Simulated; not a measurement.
Input

```
crystal:
  lattice:
    - [-3.218370816, 5.5743817707, -5.2431684095]
    - [6.4367416318, 1.0e-10, -5.2431684095]
    - [-3.2183708159, -5.5743817708, -5.2431684095]
  atoms:
    - { symbol: Ga, position: [0.000288379, 0.1669550456, 0.3336217123] }
    - { symbol: Ga, position: [0.6669550456, 0.3336217123, 0.500288379] }
    - { symbol: Ga, position: [0.3336217123, 0.000288379, 0.1669550456] }
    - { symbol: Ga, position: [0.1669550456, 0.8336217123, 0.500288379] }
    - { symbol: Ga, position: [0.8336217123, 0.500288379, 0.1669550456] }
    - { symbol: Ga, position: [0.500288379, 0.6669550456, 0.3336217123] }
    - { symbol: Ga, position: [0.1669550456, 0.3336217123, 0.000288379] }
    - { symbol: Ga, position: [0.8336217123, 0.000288379, 0.6669550456] }
    - { symbol: Ga, position: [0.500288379, 0.1669550456, 0.8336217123] }
    - { symbol: Ga, position: [0.000288379, 0.6669550456, 0.8336217123] }
    - { symbol: Ga, position: [0.6669550456, 0.8336217123, 0.000288379] }
    - { symbol: Ga, position: [0.3336217123, 0.500288379, 0.6669550456] }
    - { symbol: Ga, position: [0.000288379, 0.8336217123, 0.1669550456] }
    - { symbol: Ga, position: [0.6669550456, 0.000288379, 0.3336217123] }
    - { symbol: Ga, position: [0.3336217123, 0.6669550456, 0.000288379] }
    - { symbol: Ga, position: [0.1669550456, 0.500288379, 0.3336217123] }
    - { symbol: Ga, position: [0.8336217123, 0.1669550456, 0.000288379] }
    - { symbol: Ga, position: [0.500288379, 0.3336217123, 0.1669550456] }
    - { symbol: Ga, position: [0.1669550456, 0.000288379, 0.8336217123] }
    - { symbol: Ga, position: [0.8336217123, 0.6669550456, 0.500288379] }
    - { symbol: Ga, position: [0.500288379, 0.8336217123, 0.6669550456] }
    - { symbol: Ga, position: [0.000288379, 0.3336217123, 0.6669550456] }
    - { symbol: Ga, position: [0.6669550456, 0.500288379, 0.8336217123] }
    - { symbol: Ga, position: [0.3336217123, 0.1669550456, 0.500288379] }
    - { symbol: "N", position: [0.874711621, 0.0413782877, 0.2080449544] }
    - { symbol: "N", position: [0.5413782877, 0.2080449544, 0.374711621] }
    - { symbol: "N", position: [0.2080449544, 0.874711621, 0.0413782877] }
    - { symbol: "N", position: [0.0413782877, 0.7080449544, 0.374711621] }
    - { symbol: "N", position: [0.7080449544, 0.374711621, 0.0413782877] }
    - { symbol: "N", position: [0.374711621, 0.5413782877, 0.2080449544] }
    - { symbol: "N", position: [0.0413782877, 0.2080449544, 0.874711621] }
    - { symbol: "N", position: [0.7080449544, 0.874711621, 0.5413782877] }
    - { symbol: "N", position: [0.374711621, 0.0413782877, 0.7080449544] }
    - { symbol: "N", position: [0.874711621, 0.5413782877, 0.7080449544] }
    - { symbol: "N", position: [0.5413782877, 0.7080449544, 0.874711621] }
    - { symbol: "N", position: [0.2080449544, 0.374711621, 0.5413782877] }
    - { symbol: "N", position: [0.2080449544, 0.0413782877, 0.374711621] }
    - { symbol: "N", position: [0.874711621, 0.2080449544, 0.5413782877] }
    - { symbol: "N", position: [0.5413782877, 0.874711621, 0.2080449544] }
    - { symbol: "N", position: [0.374711621, 0.7080449544, 0.5413782877] }
    - { symbol: "N", position: [0.0413782877, 0.374711621, 0.2080449544] }
    - { symbol: "N", position: [0.7080449544, 0.5413782877, 0.374711621] }
    - { symbol: "N", position: [0.374711621, 0.2080449544, 0.0413782877] }
    - { symbol: "N", position: [0.0413782877, 0.874711621, 0.7080449544] }
    - { symbol: "N", position: [0.7080449544, 0.0413782877, 0.874711621] }
    - { symbol: "N", position: [0.2080449544, 0.5413782877, 0.874711621] }
    - { symbol: "N", position: [0.874711621, 0.7080449544, 0.0413782877] }
    - { symbol: "N", position: [0.5413782877, 0.374711621, 0.7080449544] }
    - { symbol: Cu, position: [0.9444444444, 0.9444444444, 0.9444444444], spin: 2.0 }
  host:
    lattice:
      - [3.2183708159, 0.0, 0.0]
      - [-1.609185408, 2.7871908854, 0.0]
      - [0.0, 0.0, 5.2431684095]
    atoms:
      - { symbol: Ga, position: [0.6666666667, 0.3333333333, 0.4991348631] }
      - { symbol: Ga, position: [0.3333333333, 0.6666666667, 0.9991348631] }
      - { symbol: "N", position: [0.6666666667, 0.3333333333, 0.8758651369] }
      - { symbol: "N", position: [0.3333333333, 0.6666666667, 0.3758651369] }
basis:
  ecutwfc: 420
  xc_grid: 2
kpoints:
  mp_grid: { grid: [2, 2, 2], shift: [0.5, 0.5, 0.5] }
hamiltonian:
  xc: pbe
scf:
  occupations: { method: gaussian, width: 0.01 }
output:
  forces: true
  stress: false
  eigenvalues: true
  populations: true
  charged_corrections:
    defect_position: [0.94444444, 0.94444444, 0.94444444]
    epsilon: [[10.4928, 0.0, 0.0], [0.0, 10.4928, 0.0], [0.0, 0.0, 11.6882]]
  write_density: true
  write_potential: true
  elf: true
  volumetric_format: npy
magnetization:
  spin_polarized: true
relax:
  adjacent_minimum: "off"
  f_tol: 0.025
  max_steps: 45
```

Command:

```sh
dft run input.yaml --threads 4 --pin off --max-ram 6144MiB --backend cpu --events-out ev --progress --plain --runs-dir out
```

The fields are those of the relaxed geometry.

Spin-polarised.

Method: DFT PBE, scalar-relativistic, plane waves, PAW.

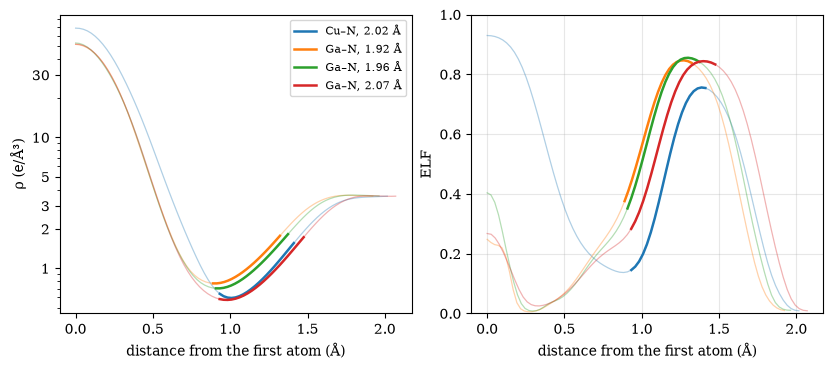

Ga₂₄CuN₂₄ (cell with a defect). Valence electron density and ELF along straight lines between neighbouring atoms. Thin, pale parts lie inside the atomic spheres.

The density is the valence pseudo-density of a PAW calculation; it isn't the true density close to the nuclei.

Question: What can be read from the curves?

Answer: Cu–N (2.02 Å): ρ is about 0.59 e/Å³ halfway; the ELF peaks at about 0.75 in the valence shell of N, 0.6 Å from its nucleus, and is about 0.20 at the midpoint.
Ga–N (1.92 Å): ρ at the midpoint is about 0.79 e/Å³; the ELF peaks at about 0.85 in the valence shell of N, 0.6 Å from its nucleus, and is about 0.50 at the midpoint.
Ga–N (1.96 Å): ρ at the midpoint is about 0.72 e/Å³; the ELF peaks at about 0.85 in the valence shell of N, 0.7 Å from its nucleus, and is about 0.45 at the midpoint.
Ga–N (2.07 Å): ρ at the midpoint is about 0.59 e/Å³; the ELF peaks at about 0.85 in the valence shell of N, 0.7 Å from its nucleus, and is about 0.40 at the midpoint.

Cost: a run of the PBE relaxation behind this (49 atoms in its input) took 92 s of wall time on 4 threads of AMD EPYC 9R45 (Zen 5), with a peak memory of 3.3 GiB. The machine was shared, so the time is rough. The program was a development build.
